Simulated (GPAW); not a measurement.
System: SiRu (space group P2_13).

Method: PAW DFT in plane waves, on a grid or in atomic orbitals, no spin polarisation; energies at scaled volumes of the given cell, shape and fractions fixed, counted from the fit's minimum, third-order Birch-Murnaghan fit (GPAW 26.7.0). All runs: no spin polarisation.

- k mesh: 4×4×4
- occupations: Fermi–Dirac
- smearing width: 0.05 eV
- potentials: PAW data sets made by gpaw setup for the functional
- wave cutoff: 600 eV

What does the calculation give for the pressure against volume, with one curve for each functional? The cases: BP86 + D4; PW91; BLYP + D3(BJ).

The fitted equilibrium volumes, smallest first, are BP86 + D4 12.837, BLYP + D3(BJ) 12.992, PW91 13.363 Å³/atom. The fitted bulk moduli, smallest first, are PW91 236.8, BLYP + D3(BJ) 245.1, BP86 + D4 263.7 GPa. For BP86 + D4, the pressure falls from 13.13 GPa at volume 12.27 Å³/atom to −16.69 GPa at 13.83 Å³/atom, and changes sign near 12.83 Å³/atom. For PW91, the pressure falls from 24.63 GPa at volume 12.27 Å³/atom to −7.72 GPa at 13.83 Å³/atom, and changes sign near 13.36 Å³/atom.

BP86 + D4:
```
volume (Å³/atom)  pressure (GPa)
           12.27           13.13
           12.53            6.64
           12.79            0.84
           13.05           -4.33
           13.31           -8.94
           13.57          -13.04
           13.83          -16.69
```

PW91:
```
volume (Å³/atom)  pressure (GPa)
           12.27           24.63
           12.53           17.65
           12.79           11.40
           13.05            5.80
           13.31            0.79
           13.57           -3.70
           13.83           -7.72
```

BLYP + D3(BJ):
```
volume (Å³/atom)  pressure (GPa)
           12.27           15.95
           12.53            9.54
           12.79            3.84
           13.05           -1.26
           13.31           -5.79
           13.57           -9.83
           13.83          -13.43
```

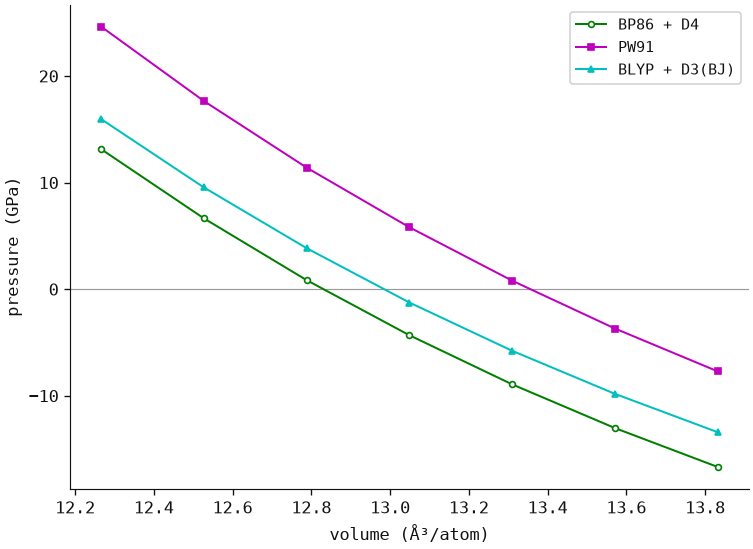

Note: the atomic fractions, and in a volume scan the shape, are frozen while scaling, which makes layered, chain and framework solids too stiff.

Wall-clock times with 8 atoms in the input: BLYP+D3(BJ) equation of state, 8.6 min; BP86+D4 equation of state, 10 min; PW91 equation of state, 10 min. They ran on one thread of Arm Neoverse V1. The times give a sense of scale, and aren't a controlled comparison. The hosts were shared, so the times are rough.
